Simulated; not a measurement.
# Calculations on GeSe2

## 1. Relaxation

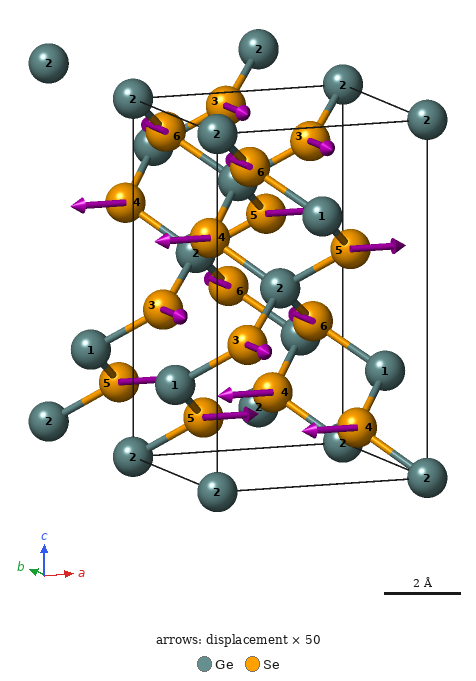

This is a relaxation of a crystal of GeSe2 (set up in I-42d). The starting structure is drawn; purple arrows show the displacements, 50 times their true length.

A ball-and-stick model of the conventional cell (2 times the calculation's cell), repeated 1 × 2 × 1 with one cell outlined, seen slightly off an axis. Lengths and directions refer to the drawn axes.

Case: volume × 0.97, shape and atoms relaxed.

Computed with DFT PBE, scalar-relativistic, plane waves, PAW. (plane-wave cutoff 420 eV; k-point mesh 6 × 6 × 6; occupations gaussian; smearing width 0.02 eV; no spin polarisation; cell relaxed at fixed volume; force threshold 0.01 eV/Å; at most 30 steps)

> Which element moves most?

Selenium: up to 0.032 Å, against 0.000 Å for germanium.

> What happened in the run?

After 1 accepted move (2 points after the start) the energy has fallen by 2.7 meV per atom. The largest force component goes from 0.26 to 0.0028 eV/Å. The pressure goes from 1.58 to 0.55 GPa. The SCF was repeated once at an unchanged geometry on a basis and grid sized afresh for the cell, which shifted the energy by less than 0.05 meV per atom at most. The largest moves relative to the cell, 0.032 Å, are those of Se3, Se4, Se5 and Se6. Se4 goes along −a. Ge stays in place. The drawn cell changes at constant volume: a = b 5.981 → 5.982 Å (0.0 %), c 9.605 → 9.603 Å (0.0 %). Some distances before and after: Ge1–Se3 2.378 → 2.396 Å. The space group stays I-42d (No. 122). Cost: 96 s on 1 thread of Arm Neoverse V1 (shared host), peak memory 0.53 GiB.

## 2. Relaxation

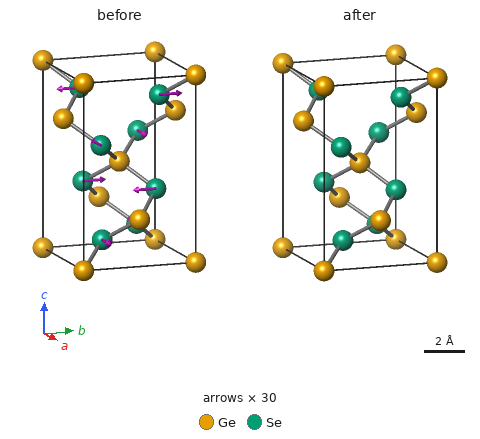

The structure of crystalline GeSe2 (set up in I-42d) before (left) and after (right) a relaxation, at one scale. The purple arrows give the displacements (the part carried along by the change of the cell is left out), magnified 30 times.

A ball-and-stick model of the conventional cell (2 times the calculation's cell), seen slightly off an axis. Lengths and directions refer to the drawn axes.

Case: volume × 1.03, shape and atoms relaxed.

Computed with DFT PBE, scalar-relativistic, plane waves, PAW.

The input:
```yaml
crystal:
  lattice:
    - [-3.0511269225, 3.0511269225, 4.8994599761]
    - [3.0511269225, -3.0511269225, 4.8994599761]
    - [3.0511269225, 3.0511269225, -4.8994599761]
  atoms:
    - { symbol: Ge, position: [0.75, 0.25, 0.5] }
    - { symbol: Ge, position: [0.0, 0.0, 0.0] }
    - { symbol: Se, position: [0.6400250774, 0.625, 0.5150250774] }
    - { symbol: Se, position: [0.375, 0.8900250774, 0.0150250774] }
    - { symbol: Se, position: [0.875, 0.3599749226, 0.9849749226] }
    - { symbol: Se, position: [0.1099749226, 0.125, 0.4849749226] }
basis:
  ecutwfc: 420
kpoints:
  mp_grid: { grid: [6, 6, 6] }
hamiltonian:
  xc: pbe
scf:
  occupations: { method: gaussian, width: 0.02 }
output:
  forces: true
  stress: true
  eigenvalues: true
relax:
  adjacent_minimum: "off"
  f_tol: 0.01
  max_steps: 30
  cell: { stress_tol: 0.1, fix: [volume] }
```

Launched with:
```bash
dft run input.yaml --threads 1 --pin off --max-ram 2560MiB --backend cpu --events-out ev --progress --plain --runs-dir out
```

### Summarise the run.

The energy falls by 17.8 meV per cell of the calculation in 3 accepted moves (4 points after the start). The largest force component goes from 0.24 to 0.0054 eV/Å. The pressure goes from −1.33 to −0.36 GPa. The SCF was repeated once at an unchanged geometry on a basis and grid sized afresh for the cell, which shifted the energy by less than 0.05 meV per cell of the calculation at most. The largest moves relative to the cell, 0.042 Å, are those of Se3, Se4, Se5 and Se6. Se5 goes along −a. Ge stays in place. The drawn cell changes at constant volume: a = b 6.102 → 6.151 Å (+0.8 %), c 9.799 → 9.644 Å (−1.6 %). Among the contacts that change: Ge1–Se3 2.426 → 2.405 Å. The space group stays I-42d (No. 122).

## 3. A change

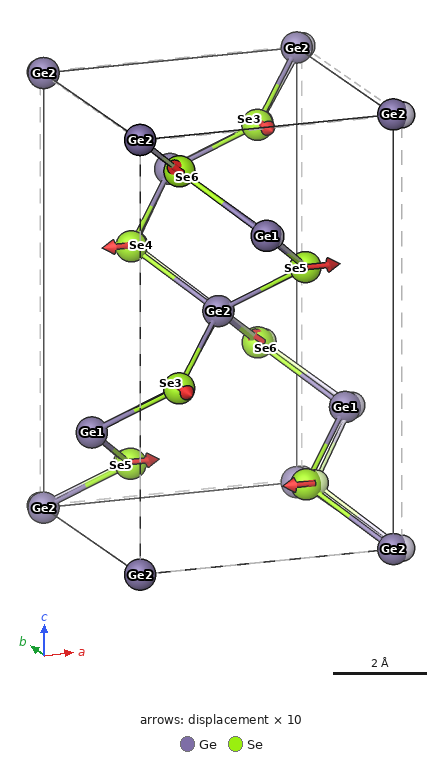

Solid GeSe2 (set up in I-42d), drawn pale, and a changed version of it, drawn solid. The red arrows show how the atoms are displaced (without the part that the change of the cell carries along), magnified 10 times. Style: ball-and-stick. Shown: the conventional cell (2 times the calculation's cell), slightly off an axis. Lengths and directions refer to the drawn axes.

Level of theory: DFT PBE, scalar-relativistic, plane waves, PAW. Set-up: plane-wave cutoff 420 eV; k-point mesh 6 × 6 × 6; occupations gaussian; smearing width 0.02 eV; no spin polarisation.

### What was done to the structure, and with what result?

The volume is changed by −6.0 %. The cell's shape and the atoms are relaxed at that volume. The drawn cell changes as follows: a = b 6.042 → 5.850 Å (−3.2 %), c 9.703 → 9.730 Å (+0.3 %); the volume changes by −6.0 %. The largest moves relative to the cell, 0.078 Å, are those of Se3, Se4, Se5 and Se6. Se5 goes along +a. Ge stays in place. Some distances before and after: Ge–Se 2.402 → 2.393 Å. The space group stays I-42d (No. 122). It costs 5.7 meV per atom. The pressure goes from 0.0 to 1.0 GPa.
